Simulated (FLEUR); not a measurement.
## A series of single points on Nb

System: Nb (Fm-3m, 1 atom in the cell).
Method: Kohn-Sham DFT of a periodic cell, LDA, all-electron, no spin polarisation (FLEUR MaX-R8.1 (later development tree)).

The 5 runs differ only in the geometry, by an even scaling of the cell at fixed fractional positions. The structure derives from an entry of the Crystallography Open Database.

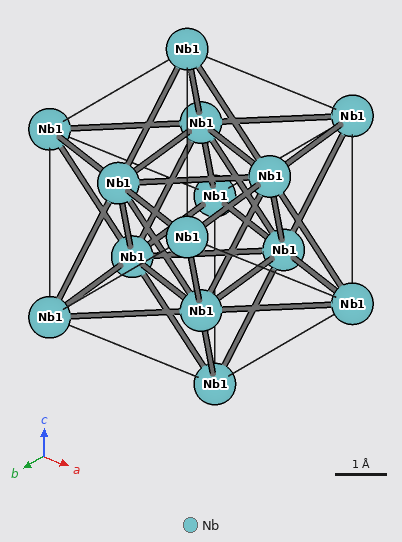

Figure 1. The structure of run 3 (ball-and-stick view of the cell 4 times as large as that of the calculation, set on its symmetry axes, seen at an oblique angle; atoms are numbered from 1 in the order of the input). An atom can appear more than once, as a periodic image.

### Input of run 3
```
<?xml version="1.0" encoding="UTF-8" standalone="no"?>
<fleurInput fleurInputVersion="0.39">
   <comment>
      Nb                                                                                                  
   </comment>
   <calculationSetup>
      <cutoffs Kmax="4.1" Gmax="12.7" GmaxXC="12.7" numbands="0"/>
      <scfLoop itmax="60" minDistance="0.00001" maxIterBroyd="15" imix="Anderson" alpha="0.05" precondParam="0.0" spinf="2.0" sdNocoIR="T"/>
      <coreElectrons ctail="T" frcor="F" kcrel="0" coretail_lmax="0"/>
      <xcFunctional name="vwn" relativisticCorrections="F"/>
      <magnetism jspins="1"/>
      <soc l_soc="F" theta="0.0" phi="0.0" spav="F"/>
      <expertModes spex="0" secvar="F"/>
      <geometryOptimization l_f="F" forcealpha="1.0" forcemix="BFGS" epsdisp="0.00001" epsforce="0.00001"/>
      <ldaU l_linMix="F" mixParam="0.05" spinf="1.0"/>
   </calculationSetup>
   <cell>
      <bzIntegration valenceElectrons="13.0" mode="hist" fermiSmearingEnergy="0.00183747">
         <kPointListSelection listName="default-1"/>
         <!-- k-points included here -->
         <xi:include xmlns:xi="http://www.w3.org/2001/XInclude" href="kpts.xml"> </xi:include>
      </bzIntegration>
      <!-- symmetry operations included here -->
      <xi:include xmlns:xi="http://www.w3.org/2001/XInclude" href="sym.xml"> </xi:include>
      <bulkLattice scale="1.0000000000">
         <bravaisMatrix>
            <row-1>    0.0000000000000000     3.9967707535290002     3.9967707535290002</row-1>
            <row-2>    3.9967707535290002     0.0000000000000000     3.9967707535290002</row-2>
            <row-3>    3.9967707535290002     3.9967707535290002     0.0000000000000000</row-3>
         </bravaisMatrix>
      </bulkLattice>
   </cell>
   <atomSpecies>
      <species name="Niobium (Nb)" element="Nb" atomicNumber="41">
         <mtSphere radius="2.56" gridPoints="867" logIncrement="0.015"/>
         <atomicCutoffs lmax="10" lnonsphr="10"/>
         <electronConfig flipSpins="F">
            <coreConfig>(1s1/2) (2s1/2) (2p1/2) (2p3/2) (3s1/2) (3p1/2) (3p3/2) (3d3/2) (3d5/2)</coreConfig>
            <valenceConfig>(4s1/2) (4p1/2) (4p3/2) (5s1/2) (4d3/2) (4d5/2)</valenceConfig>
            <stateOccupation state="(5s1/2)" spinUp="0.500000" spinDown="0.500000"/>
            <stateOccupation state="(4d3/2)" spinUp="0.800000" spinDown="0.800000"/>
            <stateOccupation state="(4d5/2)" spinUp="1.200000" spinDown="1.200000"/>
         </electronConfig>
         <energyParameters s="5" p="5" d="4" f="4"/>
         <lo type="SCLO" l="0" n="4" eDeriv="0"/>
         <lo type="SCLO" l="1" n="4" eDeriv="0"/>
         <lo type="SCLO" l="1" n="4" eDeriv="1"/>
         <lo type="SCLO" l="2" n="4" eDeriv="2"/>
         <lo type="SCLO" l="3" n="4" eDeriv="2"/>
      </species>
   </atomSpecies>
   <atomGroups>
      <atomGroup species="Niobium (Nb)">
         <relPos label="                   1">.0000000000 .0000000000 .0000000000</relPos>
         <force calculate="T" relaxXYZ="TTT"/>
      </atomGroup>
   </atomGroups>
   <output dos="F" band="F" slice="F">
      <checks vchk="F" cdinf="F"/>
      <bandDOS minEnergy="-.5*Htr" maxEnergy="0.5*Htr" sigma="0.015" storeEVData="T"/>
      <vacuumDOS vacdos="F" integ="F" star="F" nstars="0" locx1="0.0" locy1="0.0" locx2="0.0" locy2="0.0" nstm="0" tworkf="0.0"/>
      <unfoldingBand unfoldBand="F" supercellX="1" supercellY="1" supercellZ="1"/>
      <plotting iplot="0" polar="F">
         <plot TwoD="T" vec1="  1.0  0.0  0.0" vec2="  0.0  1.0  0.0" vec3="  0.0  0.0  1.0" zero="  0.0  0.0  0.0" file="plot"/>
      </plotting>
      <chargeDensitySlicing numkpt="0" minEigenval="0.0" maxEigenval="0.0" nnne="0" pallst="F"/>
      <specialOutput eonly="F"/>
      <moessbauerParams electricFieldGradient="T" isomerShift="T" coreHyperfine="T" valenceHyperfine="T"/>
      <magneticCircularDichroism mcd="F" energyLo="-10.0" energyUp="0.0"/>
   </output>
  <!-- We include the file relax.xml here to enable relaxations (see documentation) -->
  <xi:include xmlns:xi="http://www.w3.org/2001/XInclude" href="relax.xml"> <xi:fallback/> </xi:include>
</fleurInput>
```

Command:
```bash
inpgen -f crystal.txt -profile fastHighL; fleur_MPI
```

Lattice vectors (Å) and fractional positions of run 3:
```
   0.000000    2.115000    2.115000
   2.115000    0.000000    2.115000
   2.115000    2.115000    0.000000
Nb  0.000000  0.000000  0.000000
```

Run 4 has the same physical settings and fractional positions; its lattice vectors (Å) are:
```
   0.000000    2.142832    2.142832
   2.142832    0.000000    2.142832
   2.142832    2.142832    0.000000
```

### Results, with one run withheld

```csv
run,volume per atom (Å³),"free energy per atom, from the lowest run given (meV)"
1,17.786,0.00
2,18.165,7.14
3,18.922,45.35
4,19.679,?
5,20.057,151.42
```

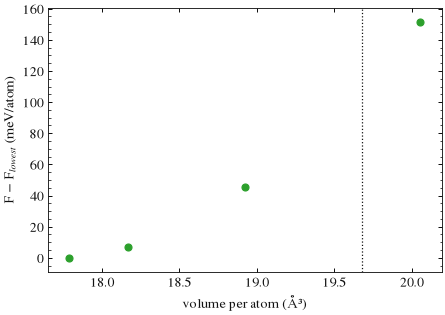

Figure 2. Free energy per atom of the runs given; the dotted line marks run 4.

Fit the runs given and predict run 4.

A quadratic polynomial in V^(−2/3) (the Birch–Murnaghan form), fitted to the 4 runs given, misses them by at most 0.02 meV per atom. With x = V^(−2/3) − 0.14194 Å⁻², it reads F = 31.106 − 11625 x + 1.0735e+06 x² (meV per atom). At run 4 it gives 110.48 meV per atom, and the run itself gives 110.46. The fit has no minimum inside this range.

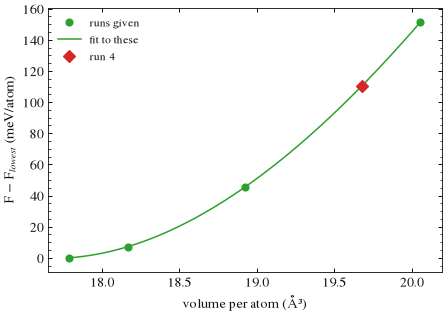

Figure 3. The fit and the withheld run.

### Output (run 4)
```
Welcome to FLEUR        (www.flapw.de)
      MaX-Release 8.1          (www.max-centre.eu)

 ========== k-point set info ==========
 Selected k-point list: default-1
 k-point list type: mesh
 11 x 11 x 11
 Number of k points: 56

 ------------Calculation Setup---------------------------
 Number of MPI-tasks      :            1
 Number of PE/node        :            1
 Number of OMP-threads    :            1
 Most efficient MPI parallelization for:
           1           2           4           7           8          14          28          56
 Additional eigenvalue parallelization possible
 Number of basis functions:          204
 Approximate size of matrices (H+S) per k-point:         0.001 GB
 --------------------------------------------------------

 Iteration:     1   Distance:      12.60886207 me/bohr^3

 Iteration:     2   Distance:      11.50800226 me/bohr^3

 Iteration:     3   Distance:       4.10738581 me/bohr^3

 Iteration:     4   Distance:       2.98137990 me/bohr^3

 Iteration:     5   Distance:       1.79109044 me/bohr^3

 Iteration:     6   Distance:       0.49410786 me/bohr^3

 Iteration:     7   Distance:       0.15224583 me/bohr^3

 Iteration:     8   Distance:       0.02700689 me/bohr^3

 Iteration:     9   Distance:       0.00714787 me/bohr^3

 Iteration:    10   Distance:       0.00051061 me/bohr^3

 Iteration:    11   Distance:       0.00057684 me/bohr^3

 Iteration:    12   Distance:       0.00001140 me/bohr^3

 Iteration:    13   Distance:       0.00001255 me/bohr^3

 Iteration:    14   Distance:       0.00000079 me/bohr^3

 ********************************************************************
 Run finished successfully
 Stop message:
   all done
 ********************************************************************
```

Timing: 5 timed runs behind this (LDA equation of state) took 11 to 14 s of wall time each (median 13 s), on one thread of Arm Neoverse V1. The hosts were shared, so the times are rough.
